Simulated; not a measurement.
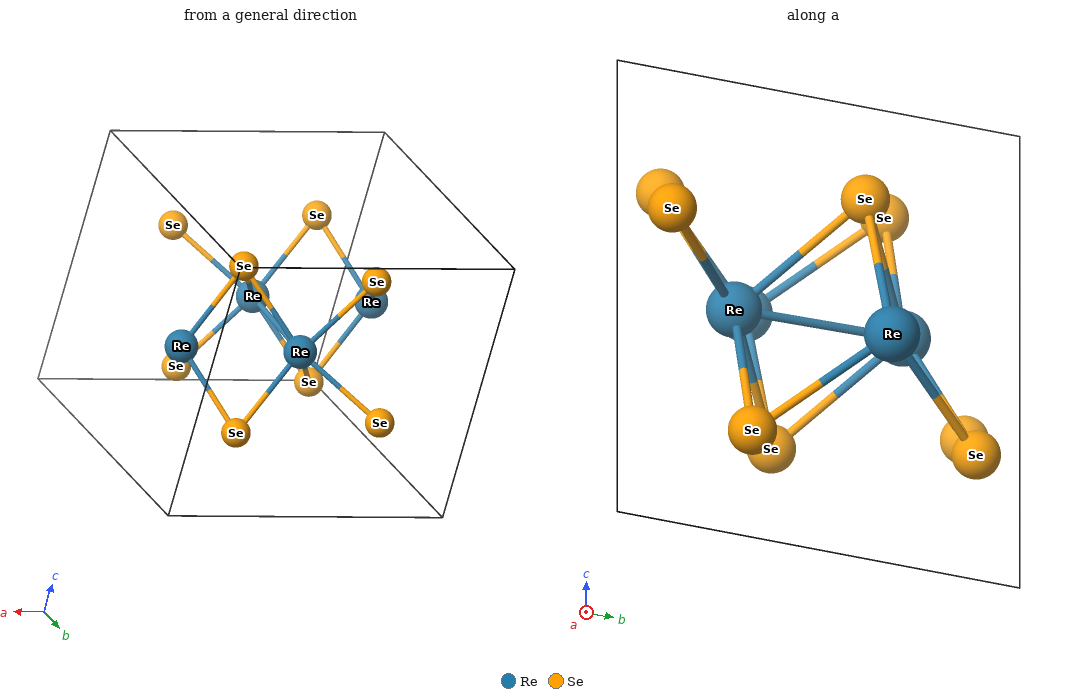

Structure drawing (ball-and-stick), viewed from a general direction and along the a axis. The conventional unit cell is drawn as a box.

Size of the cell: a = 6.53 Å, b = 6.66 Å, c = 6.66 Å, α = 91.93°, β = 104.99°, γ = 118.73°.

A stick is drawn for Re–Re up to 2.78 Å, Re–Se up to 3.10 Å (cut-off distances).

Q: What composition does the cell have?

A: ReSe₂. The cell holds 4 Re, 8 Se, counting shared atoms by their share.

Q: Identify the space group.

A: P-1 (No. 2).

Starting structure: a structure listed in the Materials Project. The structure drawn was relaxed with DFT LDA, scalar-relativistic, plane waves, PAW.

A run of the LDA cell relaxation behind this (12 atoms in its input) took 12 s on 8 threads of AMD EPYC 9R45 (Zen 5), with a peak memory of 2.2 GiB. The host was shared with other jobs. The program was a development build.
